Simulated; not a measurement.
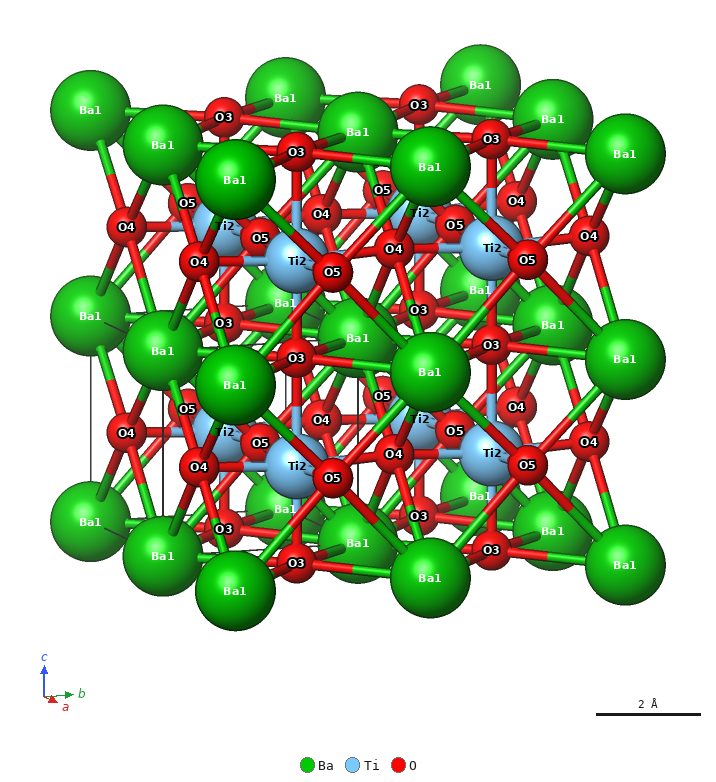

The structure of run A (ball-and-stick view of the cell of the calculation, repeated 2 × 2 × 2, seen slightly off an axis; atoms are numbered from 1 in the order of the input).

## Two runs on BaTiO₃

System: BaTiO₃ (P4mm, 5 atoms in the cell).
Method of run A: DFT PBE, scalar-relativistic, plane waves, PAW, no spin polarisation.

The structure derives from an entry of the Crystallography Open Database. Text and figures count atoms from 1; the logs count them from 0 in places.

**Input file, run A**
```yaml
crystal:
  lattice:
    - [3.9998, 0.0, 0.0]
    - [0.0, 3.9998, 0.0]
    - [0.0, 0.0, 4.018]
  atoms:
    - { symbol: Ba, position: [0.0, 0.0, 0.0] }
    - { symbol: Ti, position: [0.5, 0.5, 0.49] }
    - { symbol: O, position: [0.5, 0.5, 0.019] }
    - { symbol: O, position: [0.5, 0.0, 0.517] }
    - { symbol: O, position: [0.0, 0.5, 0.517] }
basis:
  ecutwfc: 420
kpoints:
  mp_grid: { grid: [8, 8, 8] }
hamiltonian:
  xc: pbe
scf:
  occupations: { method: gaussian, width: 0.02 }
output:
  forces: true
  stress: true
  eigenvalues: true
relax:
  adjacent_minimum: "off"
  f_tol: 0.01
  max_steps: 40
```

Command:
```bash
dft run input.yaml --threads 2 --pin off --max-ram 5120MiB --backend cpu --events-out ev --progress --plain --runs-dir out
```

Hardware: 2 threads of Arm Neoverse V1, 24 GiB of memory available, shared host.

**Output, shortened to warnings, some set-up lines, iterations and results (run A)**
```
Warning: output.stress: scf.convergence.dr2_threshold = 1e-7 eV (the SCF's general default) is looser than the 5e-10 eV advised for a printed stress (1e-10 eV for each atom of the cell: 5). What an SCF threshold leaves in a stress goes as its square root, and in the free energy as the threshold itself, and one threshold admits the most on a small cell: of the crystals measured, under no hybrid …
Basis set: ecut = 420 eV, 1237 PW (Γ), exchange–correlation on 54×54×54 points (8 copies of the dense FFT grid, shifted against one another)
Symmetry: 8 space group operations
k-points: 75 of 512 (time reversal used)
Initial density: superposition of atomic densities (neutral atoms: chi_scale 0, normalization atom), corrected by the library's trained network
[...]
SCF iter   1: F=—  HF=-10159.578024 eV  |F-HF|=—  |Δ(HF+E_count)|=         —  Δρ=1.61e-3  dr2=1.01e-3  ethr=1.77e-3  ⟨swp⟩=6.4  Hψ=9470  notcnv=0
SCF iter   2: F=—  HF=-10159.577597 eV  |F-HF|=—  |Δ(HF+E_count)|=   4.27e-4  Δρ=8.00e-4  dr2=2.72e-4  ethr=2.52e-6  ⟨swp⟩=2.0  Hψ=4066  notcnv=0  defer=27
SCF iter   3: F=—  HF=-10159.577734 eV  |F-HF|=—  |Δ(HF+E_count)|=   1.38e-4  Δρ=1.03e-4  dr2=1.27e-5  ethr=6.81e-7  ⟨swp⟩=2.6  Hψ=2533  notcnv=0  defer=27
SCF iter   4: F=-10159.577732 eV  HF=-10159.577733 eV  |F-HF|=6.11e-7  |Δ(HF+E_count)|=   1.86e-6  Δρ=4.38e-5  dr2=1.19e-6  ethr=3.17e-8  ⟨swp⟩=2.5  Hψ=3316  notcnv=0  …
SCF iter   5: F=-10159.577733 eV  HF=-10159.577733 eV  |F-HF|=3.42e-8  |Δ(HF+E_count)|=   1.12e-8  Δρ=1.31e-5  dr2=8.16e-8  ethr=2.97e-9  ⟨swp⟩=2.7  Hψ=3229  notcnv=0  …
[... 38 lines ...]
SCF iter   4: F=-10159.583877 eV  HF=-10159.583877 eV  |F-HF|=1.63e-9  |Δ(HF+E_count)|=   3.36e-9  Δρ=3.28e-6  dr2=4.31e-9  ethr=5.61e-11  ⟨swp⟩=1.0  Hψ=1800  notcnv=0
SCF iter   5: F=-10159.583877 eV  HF=-10159.583877 eV  |F-HF|=1.09e-10  |Δ(HF+E_count)|=  6.22e-10  Δρ=6.78e-7  dr2=2.31e-10  ethr=1.08e-11  ⟨swp⟩=2.4  Hψ=2550  notcnv=0
SCF iter   6: F=-10159.583877 eV  HF=-10159.583877 eV  |F-HF|=1.82e-12  |Δ(HF+E_count)|=  2.36e-11  Δρ=1.22e-7  dr2=6.46e-12  ethr=1.00e-12  ⟨swp⟩=1.1  Hψ=4210  notcnv=0
SCF 6 converged in 6 iterations: F = -10159.583877 eV  dr2 = 6.46e-12
relax step   6: F+E_penalty+E_count = -10159.58387664 eV  Δ(F+E_penalty+E_count) = -2.126e-9 eV  max|allowed force component| = 1.974e-3 eV/Å  Δτ_max = 0.0000 Å  (6 SCF …
SCF converged after 6 iterations
Free energy (F): -10159.583877 eV
Harris-Foulkes:  -10159.583877 eV  (|F-HF|=1.82e-12)
Internal energy: -10159.583877 eV  (E = F + TS)
E sigma→0 (E₀):  -10159.583877 eV
Fermi energy:    11.258053 eV
--- Per-component energies (eV) ---
  E_band       = -141.038530
  E_kinetic    = 970.725832
  E_local      = -2108.050100  (includes V_loc(G=0)·N_el)
  E_nonlocal   = 203.674385
  E_hartree    = 824.069480
  E_xc         = -491.638427
  E_vxc        = -546.364939  (∫ρ·V_xc dr)
  E_paw        = -6744.696283  (= ΣΔE_a)
  E_vpaw       = -309.170073  (= ΣTr[D̂ρ^β])
  E_aug_tail   = 0.007432  (compensation charges beyond the density's cutoff)
  E_ewald      = -2813.676196
  E_smearing   = -0.000000  (= −TS)
  E_closure    = -0.000000  (closes the sum)
  Σ components = -10159.583877   (vs F -10159.583877, Δ=0.00e0)
--- Forces (eV/Å), atoms counted from 1 ---
  atom   1  Ba    -0.00000000     0.00000000     0.00067305
  atom   2  Ti     0.00000000     0.00000000    -0.00197577
  atom   3  O      0.00000000     0.00000000    -0.00144596
  atom   4  O     -0.00000000     0.00000000     0.00137032
  atom   5  O      0.00000000    -0.00000000     0.00137032
  max |Σ_I F_I| component: 8.04e-6 eV/Å
--- Stress (GPa, compression-positive) ---
        2.364545       0.000000       0.000000
        0.000000       2.364545       0.000000
        0.000000       0.000000       4.774697
  P = ⅓ Tr σ = 3.1679 GPa (31.679 kbar)
--- Relaxed structure (6 steps of the walk, 6 accepted, 0 SCFs on fresh bases) ---
  F+E_penalty+E_count = -10159.58387664 eV   max|allowed force component| = 1.974e-3 eV/Å
  atoms:
    - { symbol: Ba, position: [7.107967276003474e-21, 1.9320450777173317e-34, 3.641878768812622e-5] }
    - { symbol: Ti, position: [0.49999999999999994, 0.49999999999999994, 0.4856889320224557] }
    - { symbol: O, position: [0.49999999999999994, 0.49999999999999994, 0.02529478791199279] }
    - { symbol: O, position: [0.49999999999999994, 4.875253934426912e-35, 0.5159899306389318] }
    - { symbol: O, position: [-1.9713835689561737e-19, 0.49999999999999994, 0.5159899306389318] }
```

The input of run B differs as follows (lines with − go, lines with + come):
```diff
-  ecutwfc: 420
+  ecutwfc: "58.8 Ry"
+  convergence: { dr2_threshold: 1.0e-08 }
```

What does this change do to the results?

The free energy of run B is 4.1 meV per atom lower, which comes mainly from the change of cutoff or grids; a solver setting shouldn't move a converged energy. More plane waves can only lower the energy of a fixed Hamiltonian, so the higher cutoff gives the lower value. The SCF takes 30 iterations over all geometry steps against 36. On the same kind of shared host run B took about 1.8 times as long.

**Output, shortened to warnings, some set-up lines, iterations and results (run B)**
```
Warning: output.stress: scf.convergence.dr2_threshold = 1e-8 eV is looser than the 5e-10 eV advised for a printed stress (1e-10 eV for each atom of the cell: 5). What an SCF threshold leaves in a stress goes as its square root, and in the free energy as the threshold itself, and one threshold admits the most on a small cell: of the crystals measured, under no hybrid functional and no lock of the …
Basis set: ecut = 800.0147556320471 eV, 3287 PW (Γ), exchange–correlation on 80×80×80 points (8 copies of the dense FFT grid, shifted against one another)
Symmetry: 8 space group operations
k-points: 75 of 512 (time reversal used)
Initial density: superposition of atomic densities (neutral atoms: chi_scale 0, normalization atom), corrected by the library's trained network
[...]
SCF iter   1: F=—  HF=-10159.598073 eV  |F-HF|=—  |Δ(HF+E_count)|=         —  Δρ=1.72e-3  dr2=9.87e-4  ethr=1.77e-3  ⟨swp⟩=6.6  Hψ=9615  notcnv=0
SCF iter   2: F=—  HF=-10159.598206 eV  |F-HF|=—  |Δ(HF+E_count)|=   1.33e-4  Δρ=8.62e-4  dr2=2.64e-4  ethr=2.47e-6  ⟨swp⟩=2.1  Hψ=2916  notcnv=0  defer=13
SCF iter   3: F=—  HF=-10159.598281 eV  |F-HF|=—  |Δ(HF+E_count)|=   7.52e-5  Δρ=1.15e-4  dr2=1.37e-5  ethr=6.61e-7  ⟨swp⟩=2.6  Hψ=2530  notcnv=0  defer=14
SCF iter   4: F=—  HF=-10159.598260 eV  |F-HF|=—  |Δ(HF+E_count)|=   2.16e-5  Δρ=4.89e-5  dr2=1.96e-6  ethr=3.44e-8  ⟨swp⟩=2.4  Hψ=2804  notcnv=0  defer=14
SCF iter   5: F=—  HF=-10159.598261 eV  |F-HF|=—  |Δ(HF+E_count)|=   1.75e-6  Δρ=1.73e-5  dr2=1.70e-7  ethr=4.89e-9  ⟨swp⟩=2.0  Hψ=2591  notcnv=0  defer=14
[... 30 lines ...]
SCF iter   4: F=—  HF=-10159.604464 eV  |F-HF|=—  |Δ(HF+E_count)|=   2.46e-5  Δρ=3.41e-5  dr2=6.51e-7  ethr=1.30e-8  ⟨swp⟩=2.0  Hψ=3197  notcnv=0  defer=75
SCF iter   5: F=—  HF=-10159.604464 eV  |F-HF|=—  |Δ(HF+E_count)|=   4.38e-8  Δρ=8.44e-6  dr2=5.71e-8  ethr=1.63e-9  ⟨swp⟩=2.1  Hψ=2689  notcnv=0  defer=75
SCF iter   6: F=-10159.604464 eV  HF=-10159.604464 eV  |F-HF|=2.24e-9  |Δ(HF+E_count)|=   1.65e-9  Δρ=2.80e-6  dr2=5.71e-9  ethr=2.50e-11  ⟨swp⟩=9.8  Hψ=7611  notcnv=0
SCF 5 converged in 6 iterations: F = -10159.604464 eV  dr2 = 5.71e-9
relax step   5: F+E_penalty+E_count = -10159.60446409 eV  Δ(F+E_penalty+E_count) = -1.086e-3 eV  max|allowed force component| = 2.051e-3 eV/Å  Δτ_max = 0.0124 Å  (6 SCF …
SCF converged after 6 iterations
Free energy (F): -10159.604464 eV
Harris-Foulkes:  -10159.604464 eV  (|F-HF|=2.24e-9)
Internal energy: -10159.604464 eV  (E = F + TS)
E sigma→0 (E₀):  -10159.604464 eV
Fermi energy:    11.258264 eV
--- Per-component energies (eV) ---
  E_band       = -141.032571
  E_kinetic    = 970.368122
  E_local      = -2108.065173  (includes V_loc(G=0)·N_el)
  E_nonlocal   = 203.997389
  E_hartree    = 824.090525
  E_xc         = -491.545869
  E_vxc        = -546.246814  (∫ρ·V_xc dr)
  E_paw        = -6744.789701  (= ΣΔE_a)
  E_vpaw       = -309.269133  (= ΣTr[D̂ρ^β])
  E_aug_tail   = 0.000488  (compensation charges beyond the density's cutoff)
  E_ewald      = -2813.660246
  E_smearing   = -0.000000  (= −TS)
  E_closure    = 0.000000  (closes the sum)
  Σ components = -10159.604464   (vs F -10159.604464, Δ=0.00e0)
--- Forces (eV/Å), atoms counted from 1 ---
  atom   1  Ba    -0.00000000     0.00000000     0.00069732
  atom   2  Ti     0.00000000     0.00000000    -0.00204580
  atom   3  O      0.00000000     0.00000000    -0.00148030
  atom   4  O     -0.00000000     0.00000000     0.00142724
  atom   5  O      0.00000000    -0.00000000     0.00142724
  max |Σ_I F_I| component: 2.57e-5 eV/Å
--- Stress (GPa, compression-positive) ---
        2.370843       0.000000       0.000000
        0.000000       2.370843       0.000000
        0.000000       0.000000       4.783686
  P = ⅓ Tr σ = 3.1751 GPa (31.751 kbar)
--- Relaxed structure (5 steps of the walk, 5 accepted, 0 SCFs on fresh bases) ---
  F+E_penalty+E_count = -10159.60446409 eV   max|allowed force component| = 2.051e-3 eV/Å
  atoms:
    - { symbol: Ba, position: [6.838654158441738e-21, 1.0111637789922485e-34, 3.503891959514713e-5] }
    - { symbol: Ti, position: [0.49999999999999994, 0.49999999999999994, 0.4856613542783492] }
    - { symbol: O, position: [0.49999999999999994, 0.49999999999999994, 0.02532373996528511] }
    - { symbol: O, position: [0.49999999999999994, 1.5528586605952384e-34, 0.5159899334183854] }
    - { symbol: O, position: [-1.9713781442107256e-19, 0.49999999999999994, 0.5159899334183854] }
```

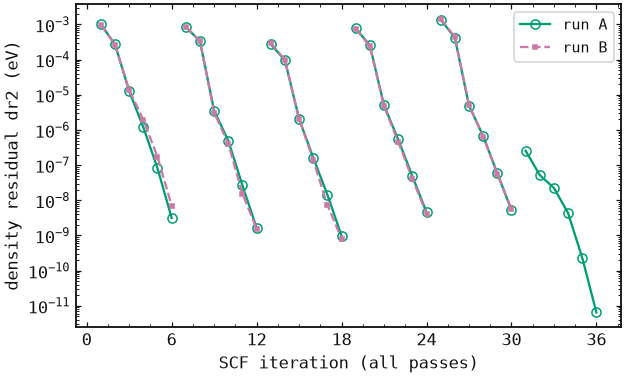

Convergence of the two runs: density residual dr2 against the SCF iteration. A break in a curve parts two SCF passes. Run A takes 36 iterations in all, and run B takes 30.

**The two runs side by side**

```csv
quantity,run A,run B
outcome,converged,converged
free energy per atom (eV),−2031.9168,−2031.9209
gap on the mesh (eV),1.86,1.86
pressure (GPa),3.17,3.18
largest force (eV/Å),0.002,0.002
SCF iterations,36,30
irreducible k-points,75,75
wall time (shared host),43 s,79 s
```

For both runs: Warnings: the SCF threshold is looser than advised for the printed stress.
